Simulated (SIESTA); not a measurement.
## A series of single points on Si

System: Si (1 atom in the cell).
Method: Kohn-Sham DFT of a periodic cell, LDA, PseudoDojo 0.4 standard, converted to PSML, no spin polarisation (SIESTA 5.4.2).

The 7 runs differ only in the geometry, by an even scaling of the cell at fixed fractional positions. The structure derives from a Materials Project entry.

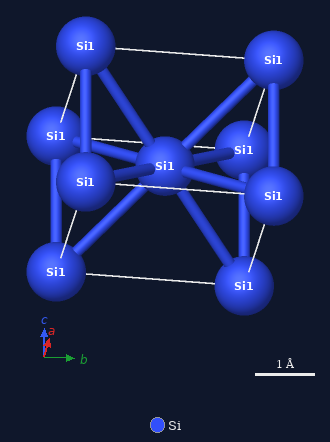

Figure 1. The structure of run 4 (ball-and-stick view of the cell 2 times as large as that of the calculation, set on its symmetry axes, seen at an oblique angle; atoms are numbered from 1 in the order of the input). An atom can appear more than once, as a periodic image.

### Input of run 4
```
SystemName                      Si
SystemLabel                     Si
NumberOfSpecies                 1
NumberOfAtoms                   1
%block ChemicalSpeciesLabel
  1  14 Si
%endblock ChemicalSpeciesLabel

LatticeConstant                 1.0 Ang
%block LatticeVectors
    -1.6269149300     1.6269149300     1.3203298500
     1.6269149300    -1.6269149300     1.3203298500
     1.6269149300     1.6269149300    -1.3203298500
%endblock LatticeVectors
AtomicCoordinatesFormat         Fractional
%block AtomicCoordinatesAndAtomicSpecies
     0.0000000000     0.0000000000     0.0000000000  1  Si
%endblock AtomicCoordinatesAndAtomicSpecies

%block kgrid.MonkhorstPack
   13   0   0  0.0
    0  13   0  0.0
    0   0  13  0.0
%endblock kgrid.MonkhorstPack
XC.Functional                   LDA
XC.Authors                      PW92
PAO.BasisSize                   DZP
PAO.EnergyShift                 0.003 Ry
Mesh.Cutoff                     500 Ry
OccupationFunction              FD
ElectronicTemperature           0.05 eV
MaxSCFIterations                120
SCF.MustConverge                false
SCF.Mixer.Method                Pulay
SCF.Mixer.Weight                0.25
SCF.Mixer.History               8
SCF.DM.Tolerance                5.0e-05
SCF.H.Tolerance                 1.0e-03 eV
WriteForces                     true
Charge.Mulliken                 end
```

Command:
```bash
siesta < Si.fdf > Si.out 2>&1
```

Lattice vectors (Å) and fractional positions of run 4:
```
  -1.626915    1.626915    1.320330
   1.626915   -1.626915    1.320330
   1.626915    1.626915   -1.320330
Si  0.000000  0.000000  0.000000
```

Run 2 differs from it as follows:
```diff
-    -1.6269149300     1.6269149300     1.3203298500
-     1.6269149300    -1.6269149300     1.3203298500
-     1.6269149300     1.6269149300    -1.3203298500
+    -1.6049268977     1.6049268977     1.3024853673
+     1.6049268977    -1.6049268977     1.3024853673
+     1.6049268977     1.6049268977    -1.3024853673
```

### Results, with one run withheld

| run | volume per atom (Å³) | free energy per atom, from the lowest run given (meV) | pressure (GPa) |
| --- | --- | --- | --- |
| 1 | 13.140 | 19.91 | 7.41 |
| 2 | 13.420 | ? | ? |
| 3 | 13.699 | 2.71 | 2.63 |
| 4 | 13.979 | 0.00 | 0.53 |
| 5 | 14.258 | 0.73 | −1.30 |
| 6 | 14.538 | 4.40 | −2.84 |
| 7 | 14.818 | 10.60 | −4.23 |

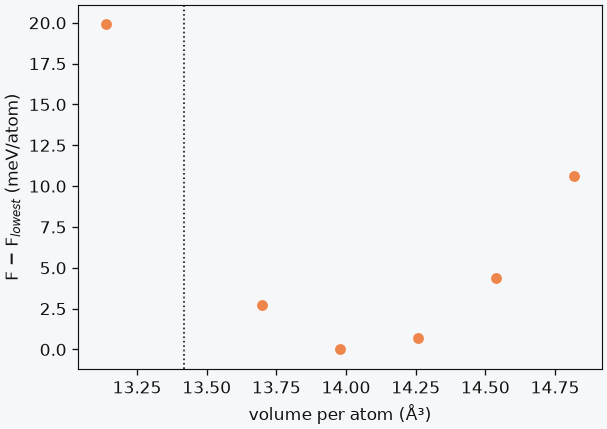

Figure 2. Free energy per atom of the runs given; the dotted line marks run 2.

Fit the runs given and predict run 2.

A cubic polynomial in V^(−2/3) (the Birch–Murnaghan form), fitted to the 6 runs given, misses them by at most 0.03 meV per atom. With x = V^(−2/3) − 0.17171 Å⁻², it reads F = −0.087906 + 6.9833 x + 3.111e+05 x² + 1.3385e+06 x³ (meV per atom). At run 2 it gives 9.12 meV per atom, and the run itself gives 9.25. The slope of the fit gives a pressure −dF/dV of 4.88 GPa there, and the run prints 4.91 GPa. The fit has its minimum at 14.056 Å³ per atom, where V d²F/dV² gives 92.9 GPa. Cell shape and fractional positions are held, so this is the stiffness under even scaling; the relaxed bulk modulus wasn't computed.

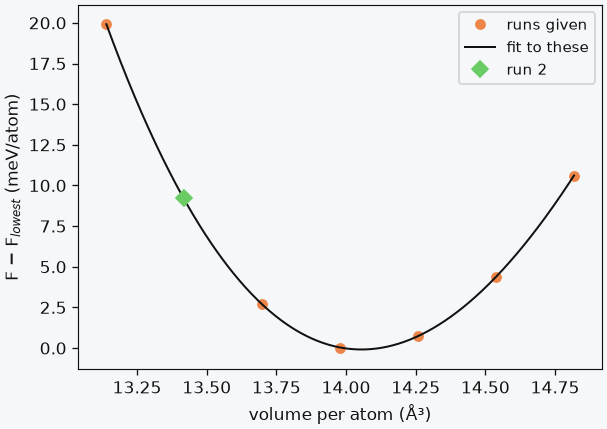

Figure 3. The fit and the withheld run.

### Some lines of the output (run 2)
```
[...]
outcell: Cell volume (Ang**3)        :     13.4197
stepf: Fermi-Dirac step function
siesta: Etot    =      -115.453846
siesta: FreeEng =      -115.458660
        iscf     Eharris(eV)        E_KS(eV)     FreeEng(eV)     dDmax    Ef(eV) dHmax(eV)
siesta: E_KS(eV) =             -115.4558
siesta: E_KS - E_eggbox =      -115.4558
siesta: Etot    =      -115.455760
siesta: FreeEng =      -115.460570
siesta:         Fermi =      -5.808423
siesta: Cell volume =         13.419717 Ang**3
    Orbital volume contribution        =           1.137899 eV
```

Notes: Points of doubt noted for this run: mulliken charges mean little with such far-reaching orbitals. With a small basis of atomic orbitals these values can differ much from converged plane-wave results.

Time and hardware: 7 timed runs behind this (LDA single point) took 23 to 27 s of wall time each (median 25 s), on one thread of Intel Xeon Platinum 8375C (Ice Lake). Launch command of the longest: `siesta Si.fdf > Si.out 2>&1`. The hosts were shared, so the times are rough.
